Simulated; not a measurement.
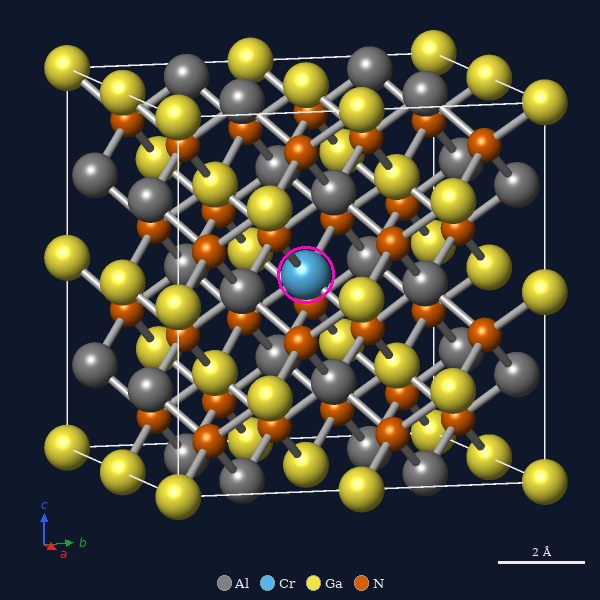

Shown here is a ball-and-stick view of the crystal, taken slightly off an axis. The box is the supercell; atoms on or close to its faces, edges and corners are drawn wherever they repeat. The host is AlGaN2, in a cell of 64 sites, and the cell carries a charge of -1. A ring marks the defect's site.

### What imperfection does the supercell contain?

Chromium on a gallium site (a substitutional impurity). It is bonded to four N in a tetrahedral arrangement at about 2.0 Å.

Setup: DFT PBE, scalar-relativistic, plane waves, PAW; wavefunction cutoff 420 eV, k-grid 1×1×1, Gaussian smearing of 0.01 eV, collinear spins.

### Is there a net spin in the supercell?

Yes, 4.0 μB in the cell.

The atoms were relaxed in the host's cell with DFT PBE, scalar-relativistic, plane waves, PAW.

Time and hardware: the PBE relaxation behind this (64 atoms in its input) took 14 s (wall time) on 4 threads of Intel Xeon 6975P-C (Granite Rapids), with a peak memory of 1.5 GiB. The machine was shared, so the time is rough. The program was a development build.
